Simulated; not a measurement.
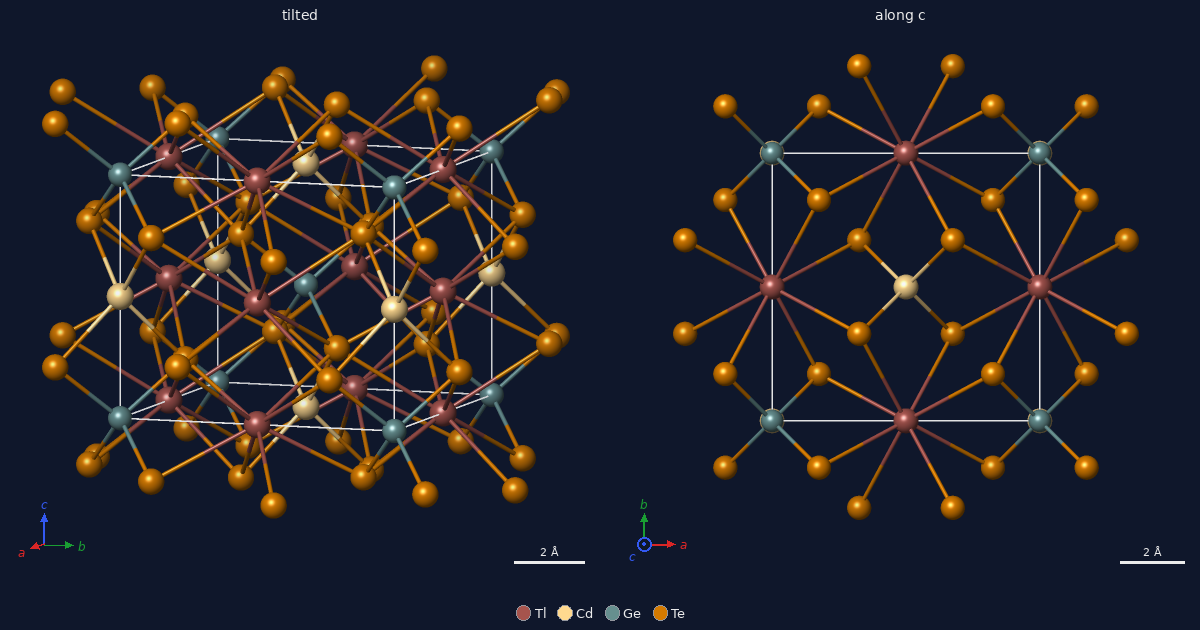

An orthographic ball-and-stick view of the structure, slightly off an axis and along the c axis. Lines trace the edges of the conventional unit cell. Some neighbours outside the box are added.

Cell: a = 8.38 Å, b = 8.38 Å, c = 7.08 Å, α = 90.00°, β = 90.00°, γ = 90.00°.

Treated as bonds: Cd–Te up to 3.58 Å, Ge–Te up to 3.30 Å, Te–Tl up to 3.68 Å (cut-off distances).

The composition is Tl2CdGeTe4.

**What kind of lattice is this?**

Body-centred tetragonal.

**Determine the space group.**

I-42m (No. 121), with Tl on 4c, Cd on 2b, Ge on 2a and Te on 8i.

Provenance: a measured structure from the Crystallography Open Database. Earlier steps of the study may have refined or changed the cell and positions. It went into a calculation with the program.

A run of the PBE+D3(BJ) single point behind this (8 atoms in its input) took 6 s of wall time on 4 threads of Intel Xeon Platinum 8488C (Sapphire Rapids). The host was shared, so the time is rough. The program was a development build.
